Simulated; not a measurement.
## Electronic structure of LiMg15O16 (cell with a defect) in real space

Input

```
crystal:
  lattice:
    - [4.2537045182, -4.2537045182, -4.2537045182]
    - [-4.2537045182, 4.2537045182, -4.2537045182]
    - [4.2537045182, 4.2537045182, 4.2537045182]
  atoms:
    - { symbol: Li, position: [0.0002910262, 0.2619265619, 0.7620746564], spin: 0.143 }
    - { symbol: Mg, position: [0.0, 0.0, 0.0] }
    - { symbol: Mg, position: [0.75, 0.5, 0.75] }
    - { symbol: Mg, position: [0.0, 0.75, 0.25] }
    - { symbol: Mg, position: [0.75, 0.25, 0.0] }
    - { symbol: Mg, position: [0.0, 0.5, 0.5] }
    - { symbol: Mg, position: [0.75, 0.0, 0.25] }
    - { symbol: Mg, position: [0.5, 0.75, 0.75] }
    - { symbol: Mg, position: [0.5, 0.5, 0.0] }
    - { symbol: Mg, position: [0.75, 0.75, 0.5] }
    - { symbol: Mg, position: [0.25, 0.0, 0.75] }
    - { symbol: Mg, position: [0.5, 0.25, 0.25] }
    - { symbol: Mg, position: [0.5, 0.0, 0.5] }
    - { symbol: Mg, position: [0.25, 0.75, 0.0] }
    - { symbol: Mg, position: [0.25, 0.5, 0.25] }
    - { symbol: Mg, position: [0.25, 0.25, 0.5] }
    - { symbol: O, position: [0.748444103, 0.252326815, 0.505193702], spin: 0.143 }
    - { symbol: O, position: [0.7415161492, -0.0088616319, 0.7394916775], spin: 0.143 }
    - { symbol: O, position: [0.5, 0.5, 0.5] }
    - { symbol: O, position: [0.75, 0.75, 0.0] }
    - { symbol: O, position: [0.5, 0.25, 0.75] }
    - { symbol: O, position: [0.75, 0.5, 0.25] }
    - { symbol: O, position: [0.5, 0.0, 0.0] }
    - { symbol: O, position: [0.25, 0.75, 0.5] }
    - { symbol: O, position: [0.2526157306, 0.5036892749, 0.7454423545], spin: 0.143 }
    - { symbol: O, position: [0.5, 0.75, 0.25] }
    - { symbol: O, position: [0.002426072, -0.0032194133, 0.5037544717], spin: 0.143 }
    - { symbol: O, position: [0.2441401289, 0.2471766262, 0.0034577539], spin: 0.143 }
    - { symbol: O, position: [0.25, 0.0, 0.25] }
    - { symbol: O, position: [0.0, 0.75, 0.75] }
    - { symbol: O, position: [-0.0030090879, 0.5050287762, 0.0146468476], spin: 0.143 }
    - { symbol: O, position: [0.0, 0.25, 0.25] }
  host:
    lattice:
      - [0.0, 2.1268522591, 2.1268522591]
      - [2.1268522591, 0.0, 2.1268522591]
      - [2.1268522591, 2.1268522591, 0.0]
    atoms:
      - { symbol: Mg, position: [0.0, 0.0, 0.0] }
      - { symbol: O, position: [0.5, 0.5, 0.5] }
basis:
  ecutwfc: 420
  xc_grid: 2
kpoints:
  mp_grid: { grid: [2, 2, 2], shift: [0.5, 0.5, 0.5] }
hamiltonian:
  xc: pbe
scf:
  occupations: { method: gaussian, width: 0.01 }
output:
  forces: true
  stress: false
  eigenvalues: true
  populations: true
  charged_corrections:
    defect_position: [0.0, 0.25, 0.75]
    epsilon: [[11.1945, 0.0, 0.0], [0.0, 11.1945, 0.0], [0.0, 0.0, 11.1945]]
  write_density: true
  write_potential: true
  elf: true
  volumetric_format: npy
magnetization:
  spin_polarized: true
relax:
  adjacent_minimum: "off"
  f_tol: 0.025
  max_steps: 60
```

Run with:

```sh
dft run input.yaml --threads 8 --pin off --max-ram 22528MiB --backend cpu --events-out ev --progress --plain --runs-dir out
```

The fields are those of the relaxed geometry.

Spin-polarised.

Level of theory: DFT PBE, scalar-relativistic, plane waves, PAW.

The density is the valence pseudo-density of a PAW calculation; it isn't the true density close to the nuclei.

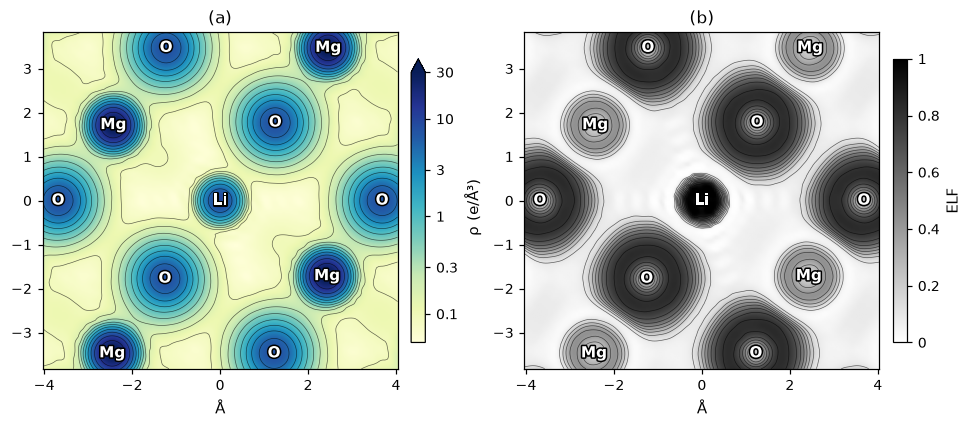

Figure 1. (a) valence pseudo-density; (b) ELF on the (001) plane of the calculation cell.

**What do the fields say about this system?**

- Atoms in the plane: Li, Mg and O.
- Mg–O (2.08 Å): ρ is about 0.35 e/Å³ halfway; the ELF peaks at about 0.85 in the valence shell of O, 0.6 Å from its nucleus, and is about 0.35 at the midpoint.
- Li–O (2.17 Å): ρ at the midpoint is about 0.23 e/Å³; the ELF peaks at about 0.85 in the valence shell of O, 0.7 Å from its nucleus, and is about 0.50 at the midpoint.
- Mg–O (2.13 Å): ρ is about 0.32 e/Å³ halfway; the ELF peaks at about 0.85 in the valence shell of O, 0.6 Å from its nucleus, and is about 0.30 at the midpoint.
- Between the atoms the lowest density in this plane is 0.05 e/Å³.
- The features right at Li lie inside the PAW spheres, where the map follows smoothed inner orbitals and isn't to be read closely.

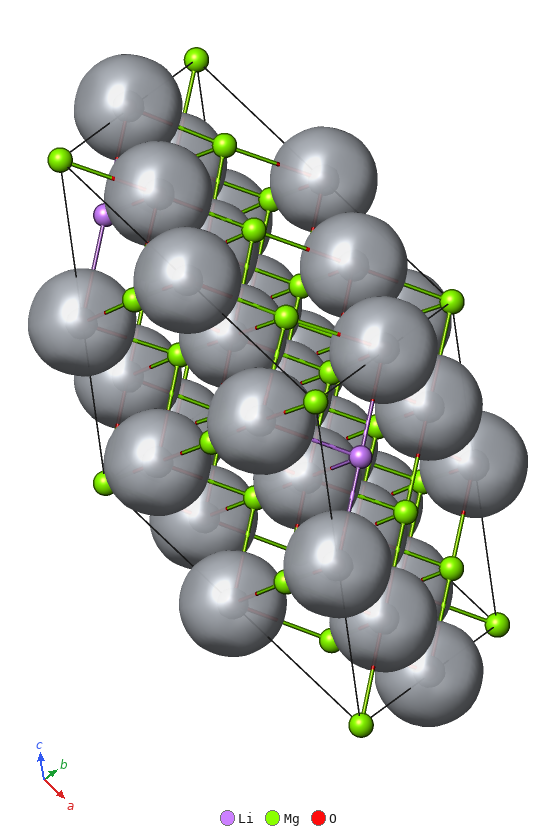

Figure 2. Isosurface of the electron localisation function at 0.6 (grey), seen slightly off an axis. Only the valence region is drawn (cores and ρ < 0.01 e/Å³ removed). Sticks mark near contacts.

**What do the ELF domains correspond to?**

The ELF exceeds this value in 16 regions wrapped around O (the valence shell of each), counted in one cell of 32 atoms. Any copies at cell faces, edges or corners count once.

**Metal or insulator at this level of theory?**

It has no gap at the Fermi level in this calculation.

Time and hardware: the PBE relaxation behind this (32 atoms in its input) took 35 s (wall time) on 8 threads of Intel Xeon 6975P-C (Granite Rapids), with a peak memory of 1.9 GiB. The machine was shared with other jobs. The program was a development build.
